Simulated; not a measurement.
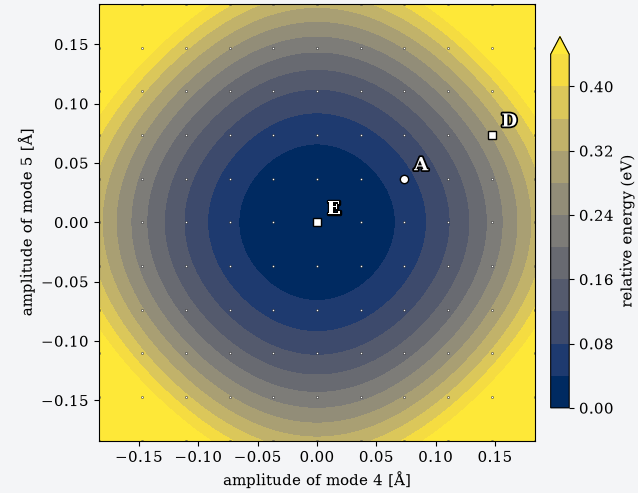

Ti (Im-3m, No. 229; 2 atoms in the cell). 
- The energy is mapped over two normal modes frozen in (zone-centre modes of the 2-atom cell of this scan, which folds in the wave vector (1/2, 1/2, 1/2) of the primitive cell).
- The first coordinate is: amplitude of mode 4 (224 cm⁻¹), largest displacement; the second: amplitude of mode 5 (224 cm⁻¹), largest displacement.
- Nothing is relaxed (the cell and all other modes fixed).
- The grid has 11 × 11 points; 21 points were computed and 100 follow by symmetry.
- Points are written as (first, second).
- Energies are in eV per cell, from the lowest grid point.
- Theory: DFT PBEsol, scalar-relativistic, plane waves, PAW. Settings: cutoff 520 eV, k-mesh 14×14×14, gaussian smearing 0.15 eV, no spin polarisation.

The picture shows filled contours, dots at the grid points, one colour for all values above the top of the scale, lettered points. Between grid points the surface is interpolated.

Q: What kind of point is each of A, D, E: minimum, saddle, maximum or slope?

A: A: on a slope; D: on a slope; E: minimum. (In these two coordinates alone; a stationary point may lie a little off the grid point.)

Q: Rank the lettered points by energy, lowest first.

A: E (0.000 eV), A (0.065 eV), D (0.282 eV).

PAW datasets: the set soft_1.

Time and hardware: the run behind this (2 atoms in its input) took 7.3 min (wall time) on 2 threads of Arm Neoverse N1. The command was `dft run input.yaml --threads 2 --pin off --max-ram 4096MiB --backend cpu --events-out ev --progress --plain --runs-dir out`. The host was shared, and the program was a development build.
